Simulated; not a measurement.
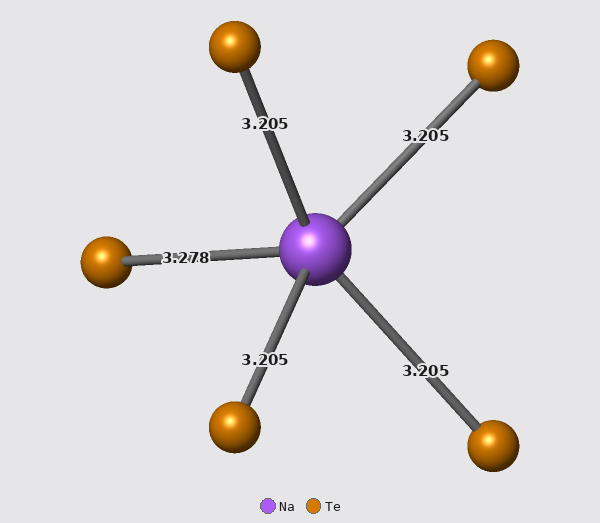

The surroundings of site Na1 (at 0.500, 0.000, 0.175) in NaCuTe in space group P4/nmm, with bond lengths in Å.

Origin of the cell: the end point of a relaxation at fixed volume with DFT r2SCAN, scalar-relativistic, plane waves, PAW.

```
Na Cu Te
1.0
     4.40061    0.00000    0.00000
     0.00000    4.40061    0.00000
     0.00000    0.00000    7.19120
Na Cu Te
2 2 2
Direct
  0.50000 0.00000 0.17465
  0.00000 0.50000 0.82535
  0.00000 0.00000 0.50000
  0.50000 0.50000 0.50000
  0.50000 0.00000 0.71884
  0.00000 0.50000 0.28116
```

Bond valence s = exp((R0 − d)/b), R0 fitted to published crystal structures with b = 0.37 Å; R0 in Å: Na+–Te 2.647.

Calculate the bond-valence sum of Na1 from the bonds drawn.

Answer. 4 × 0.221 + 1 × 0.182 = 1.07 v.u., against a formal valence of 1: a close match.

Further R0 (Å): Cu+–Te 2.158.

And over the whole structure?

Answer.
```tsv
site	x, y, z	formal valence	bond-valence sum	difference
Na1	0.500, 0.000, 0.175	+1	1.10	0.10
Cu1	0.000, 0.000, 0.500	+1	0.91	-0.09
Te1	0.500, 0.000, 0.719	−2	2.01	0.01
```

These sums include all anions within 5 Å. The global instability index (root mean square of the differences over all atoms) is 0.08 v.u.: little strain.

Timing: the r2SCAN fixed-volume relaxation behind this (6 atoms in its input) needed 1.7 min of wall time on one thread of Arm Neoverse V2. The command was `dft run input.yaml --threads 1 --pin off --max-ram 2560MiB --backend cpu --events-out ev --progress --plain --runs-dir out`. The host was shared with other jobs. The program was a development build.
